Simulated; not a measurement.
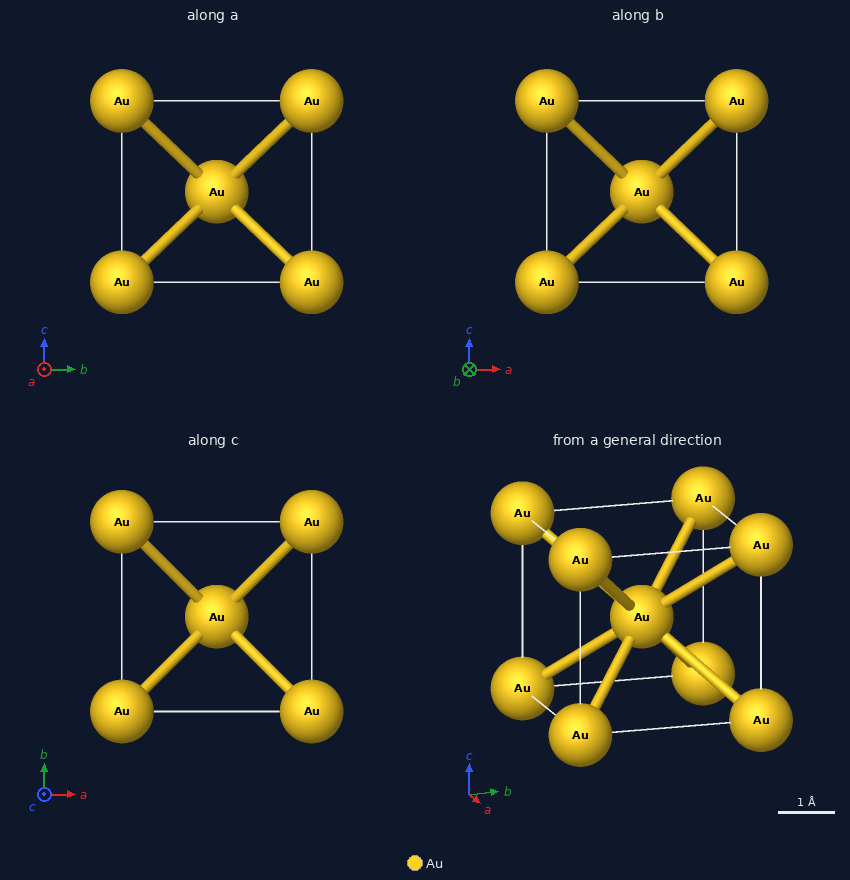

Figure: ball-and-stick view along the a axis, along the b axis, along the c axis and from a general direction. Atoms at the boundary of the conventional unit cell (the box) are drawn once for each face, edge or corner they touch.

The lattice constants are a = 3.414 Å, b = 3.414 Å, c = 3.265 Å, α = 90.00°, β = 90.00°, γ = 90.00°.

Q: How many atoms belong to the cell?

A: 2 (gold), counting shared atoms by their share.

Q: Lattice type?

A: Body-centred tetragonal.

Q: Determine the space group.

A: I4/mmm (No. 139), with Au on 2a.

Starting structure: a structure listed in the Materials Project. The cell was then strained or its atoms displaced on purpose. It went into a calculation with the program.

At this level of theory the run's own cell isn't at rest (stretched, at -9 GPa), so its distances can differ from those at equilibrium, the more so the softer the solid.

Timing: the r2SCAN single point behind this needed 53 s (wall time) on one thread of Intel Xeon at 2.5 GHz (Skylake/Cascade Lake), with a peak memory of 0.52 GiB. The host was shared with other jobs. The program was a development build.
